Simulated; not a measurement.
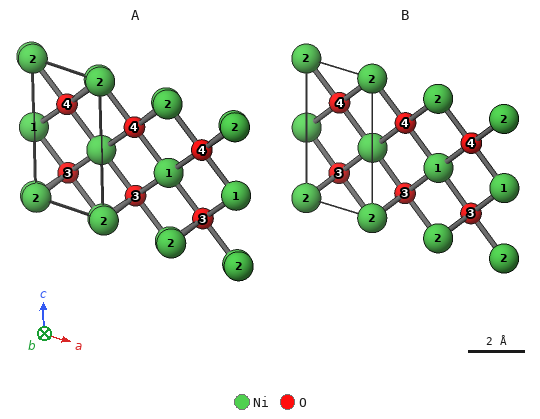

Two geometries of crystalline NiO (set up in P1), drawn at one scale. One is the start of a relaxation, the other its converged end. A ball-and-stick model of the reduced cell, repeated 3 × 1 × 1 with one cell outlined, seen along the b axis. Lengths and directions refer to the drawn axes.

Computed with DFT PBEsol, scalar-relativistic, plane waves, PAW. (plane-wave cutoff 420 eV; k-point mesh 12 × 12 × 14; occupations gaussian; smearing width 0.15 eV; collinear spin; cell and atoms relaxed; force threshold 0.01 eV/Å; at most 80 steps)

### Which one is relaxed?

Structure A is the relaxed one. Case: cell sheared at random, sigma 0.03, atoms nudged by 0.01 Å; relaxed back. Ni1 moves most relative to the cell: 0.015 Å along [−2 1 −2]. Largest moves by element: Ni 0.015 Å, O 0.014 Å. Cell: a 2.819 → 2.922 Å (+3.6 %), b 2.909 → 2.923 Å (+0.4 %), c 5.040 → 5.018 Å (−0.4 %), α 93.0° → 90.0°, β 103.4° → 106.9°, γ 118.1° → 120.0°. Volume +0.4 %. Some distances before and after: Ni2–O4 2.003 → 2.060 Å, Ni1–O3 2.108 → 2.060 Å, Ni1–O4 2.015 → 2.060 Å, Ni1–O3 (another image) 2.023 → 2.060 Å. Bond angles that change, for instance: Ni1–O3–Ni1 86.0° → 90.3°, O3–Ni1–O3 86.0° → 90.3°, Ni1–O3–Ni2 93.9° → 89.7°. Within 0.06 Å the space group is C2/m at the start and Fm-3m at the end; at a tighter tolerance it can be lower. The energy falls by 14.3 meV per atom in 5 accepted moves (7 points after the start). The largest force component goes from 0.17 to 0.00049 eV/Å. Pressure: 1.19 GPa at the start and 0.00 GPa at the end. The SCF was repeated twice at an unchanged geometry on a basis and grid sized afresh for the cell, which shifted the energy by 1.0 meV per atom at most. The program noted that the starting moments weren't kept. The run took 10 min on 2 threads of Intel(R) Xeon(R) 6975P-C (Granite Rapids) (shared host), peak memory 2.5 GiB.
